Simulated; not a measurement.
Input file:

```
crystal:
  lattice:
    - [2.8703, 0.0, 0.0]
    - [-1.43515, 2.4857527165, 0.0]
    - [0.0, 0.0, 3.3079]
  atoms:
    - { symbol: Be, position: [0.0, 0.0, 0.0] }
    - { symbol: B, position: [0.3333333333, 0.6666666667, 0.5] }
    - { symbol: B, position: [0.6666666667, 0.3333333333, 0.5] }
basis:
  ecutwfc: 520.0
kpoints:
  mp_grid: { grid: [15, 15, 14] }
hamiltonian:
  xc: pbe
  dispersion: d3bj
scf:
  occupations: { method: gaussian, width: 0.15 }
output:
  forces: true
  stress: true
  eigenvalues: true
  write_density: true
  write_potential: true
  elf: true
  volumetric_format: npy
```

Run with:

```sh
dft run input.yaml --threads 1 --pin off --max-ram 2048MiB --backend cpu --events-out ev --progress --plain --runs-dir out
```

Below, planes, directions and counts refer to the conventional cell (a = 2.87 Å, b = 2.87 Å, c = 3.31 Å, α = 90.00°, β = 90.00°, γ = 120.00°).

Space group P6/mmm; a cell that goes back to a database of computed crystals (as listed there, or changed since), not necessarily the ambient phase; computed pressure about −9 GPa in this cell.

Theory: DFT PBE+D3(BJ), scalar-relativistic, plane waves, PAW.

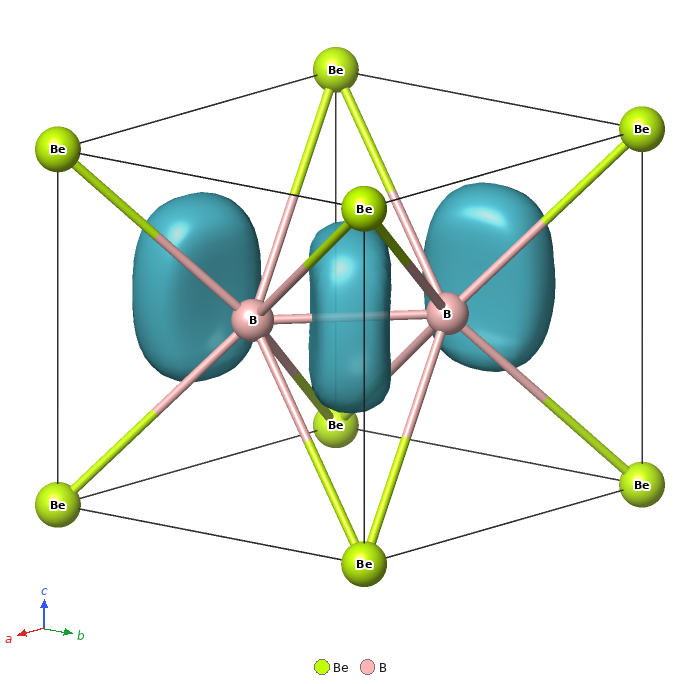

BeB2. Isosurface of the electron localisation function at 0.7 (cyan), seen at an oblique angle. Core shells and regions of very low density are left out. Sticks mark near contacts.

Core electrons are frozen (PAW), and the valence fields are smoothed inside the atomic spheres.

> What do the ELF domains correspond to?

The surface consists of three regions between bonded B–B atoms, counted in one cell of 3 atoms. Any copies at cell faces, edges or corners count once. Profiles from the grid: B–B (1.66 Å): the ELF peaks at about 0.90 between the atoms. Be–B (2.34 Å): the ELF peaks at about 0.60 in the valence shell of B, 0.9 Å from its nucleus, and is about 0.55 at the midpoint.

> Metal or insulator at this level of theory?

It is gapless in this calculation (a metal or semimetal).

Run time: the PBE+D3(BJ) single point behind this (3 atoms in its input) took 3.8 s of wall time on one thread of Arm Neoverse V2, with a peak memory of 0.33 GiB. The host was shared, and the program was a development build.
